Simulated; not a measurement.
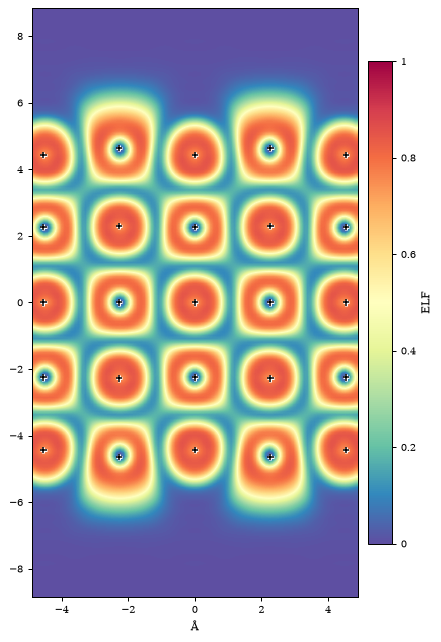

The ELF on a plane through atoms (crosses mark nuclei in the plane).

Method: DFT PBE, scalar-relativistic, plane waves, PAW.

Candidates:
A. HfN (slab), a = 3.22 Å, b = 3.22 Å, c = 24.10 Å, α = 90.00°, β = 90.00°, γ = 90.00°. Built by placing these elements on a known structure type; computed without spin polarisation.
B. Na3Bi (slab), a = 5.44 Å, b = 7.69 Å, c = 23.16 Å, α = 90.00°, β = 90.00°, γ = 90.00°. 
C. WN2 (slab), a = 3.02 Å, b = 5.98 Å, c = 26.74 Å, α = 90.00°, β = 90.00°, γ = 104.62°. 

Which system is this?

Candidate A: HfN on the (11̄0) plane of the calculation cell, a cut from vacuum to vacuum, which holds Hf and N. Hf–N (2.17 Å): the ELF peaks at about 0.80 in the valence shell of N, 0.6 Å from its nucleus, and is about 0.20 at the midpoint; no localised pair shows between them. Hf–Hf (3.13 Å): the ELF is about 0.20 at the midpoint (no shared electron pair shows on this line).

Wall times: PBE single point (2 runs, 15 to 16 atoms), 3.5 to 4.9 min each on 4 threads; PBE relaxation (10 atoms), 5.2 min on 2 threads. They ran on Arm Neoverse V1 or Arm Neoverse V2. The times give a sense of scale, and aren't a controlled comparison. The hosts were shared with other jobs. The program was a development build.
